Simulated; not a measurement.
# Ti$_{6}$O: what the fields show

Input

```
crystal:
  lattice:
    - [5.1032771117, 0.0, 0.0]
    - [-2.5516385559, 4.4195676213, 0.0]
    - [0.0, 0.0, 4.7262844427]
  atoms:
    - { symbol: Ti, position: [0.3305447244, 0.0, 0.2602583414] }
    - { symbol: Ti, position: [0.0, 0.3305447244, 0.2602583414] }
    - { symbol: Ti, position: [0.6694552756, 0.6694552756, 0.2602583414] }
    - { symbol: Ti, position: [0.0, 0.6694552756, 0.7397416586] }
    - { symbol: Ti, position: [0.6694552756, 0.0, 0.7397416586] }
    - { symbol: Ti, position: [0.3305447244, 0.3305447244, 0.7397416586] }
    - { symbol: O, position: [0.0, 0.0, 0.0] }
basis:
  ecutwfc: 500
kpoints:
  mp_grid: { grid: [12, 12, 8] }
  band_path:
    path:
      - [[0.0, 0.0, 0.0], [0.5, 0.0, 0.0], [0.33333333, 0.33333333, 0.0], [0.0, 0.0, 0.0], [0.0, 0.0, 0.5], [0.5, 0.0, 0.5], [0.33333333, 0.33333333, 0.5], [0.0, 0.0, 0.5]]
      - [[0.5, 0.0, 0.5], [0.5, 0.0, 0.0]]
      - [[0.33333333, 0.33333333, 0.5], [0.33333333, 0.33333333, 0.0], [0.33333333, 0.33333333, -0.5]]
    npoints: 14
hamiltonian:
  xc: r2scan
scf:
  occupations: { method: gaussian, width: 0.1 }
  n_extra_bands: 17
output:
  forces: true
  stress: true
  eigenvalues: true
  populations: true
  dos: { projected: true, de: 0.02, nscf_kmesh: { grid: [18, 18, 12] } }
  bader: true
  write_density: true
  write_potential: true
  elf: true
  volumetric_format: npy
```

Launched as:

```sh
dft run input.yaml --threads 2 --pin off --max-ram 5120MiB --backend cpu --events-out ev --progress --plain --runs-dir out
```

Below, planes, directions and counts refer to the conventional cell (a = 5.10 Å, b = 5.10 Å, c = 4.73 Å, α = 90.00°, β = 90.00°, γ = 120.00°).

Space group P-31m; computed without spin polarisation.

These are results of an electronic-structure code, DFT r2SCAN, scalar-relativistic, plane waves, PAW, not measurements.

Core electrons are frozen (PAW), and the valence fields are smoothed inside the atomic spheres.

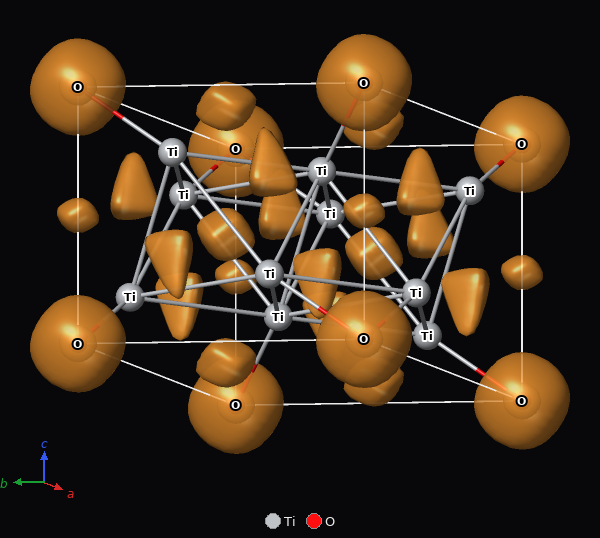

Figure 1. Isosurface of the electron localisation function at 0.65 (orange), seen at an oblique angle. Core shells and regions of very low density are left out. Sticks mark near contacts.

Question: Identify the bonds, lone pairs and shells in this picture.

Answer: The surface consists of one region wrapped around O (its valence shell) and eleven pockets between the atoms, centred on no nucleus (multi-centre or interstitial), counted in one cell of 7 atoms. Any copies at cell faces, edges or corners count once. Along the contacts the grid gives the following. Ti–O (2.09 Å): the ELF peaks at about 0.80 in the valence shell of O, 0.6 Å from its nucleus, and is about 0.10 at the midpoint; no shared electron pair shows on this line. Ti–Ti (2.83 Å): the ELF is about 0.25 at the midpoint (no localised pair shows between them).

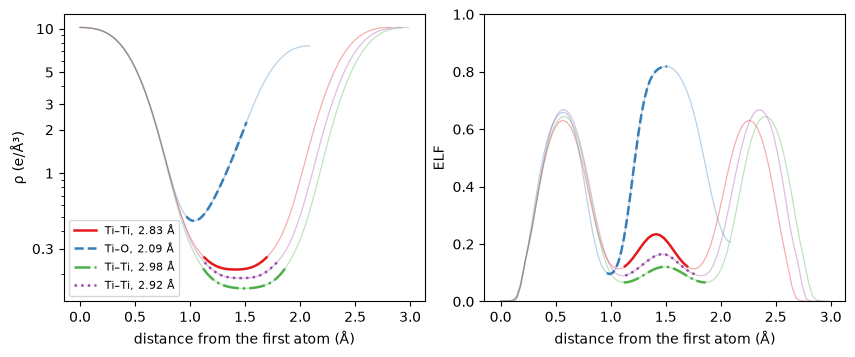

Figure 2. Valence pseudo-density and ELF along straight lines between neighbouring atoms. Thin, pale parts lie inside the atomic spheres.

Question: Compare the contacts.

Answer: Ti–Ti (2.83 Å): ρ is about 0.22 e/Å³ halfway; the ELF is about 0.25 at the midpoint; no localised pair shows between them.
Ti–O (2.09 Å): ρ at the midpoint is about 0.47 e/Å³; the ELF peaks at about 0.80 in the valence shell of O, 0.6 Å from its nucleus, and is about 0.10 at the midpoint (no localised pair shows between them).
Ti–Ti (2.98 Å): ρ at the midpoint is about 0.16 e/Å³; the ELF is about 0.10 at the midpoint; no localised pair shows between them.
Ti–Ti (2.92 Å): the density is about 0.19 e/Å³ at the midpoint; the ELF is about 0.15 at the midpoint; no shared electron pair shows on this line.

Question: Does the calculation make it a metal, or give it a gap?

Answer: It has no gap at the Fermi level in this calculation; for some compounds with open d or f shells that is a failure of the functional, or of the magnetic order tried, and not a property.

Question: What Bader charges does the calculation give?

Answer: Electrons move from Ti towards O. Bader charges: Ti +0.25 and O −1.50 e.

The r2SCAN single point behind this (7 atoms in its input) took 6.1 min (wall time) on 2 threads of Intel Xeon at 2.5 GHz (Skylake/Cascade Lake), with a peak memory of 1.9 GiB. The host was shared with other jobs. The program was a development build.
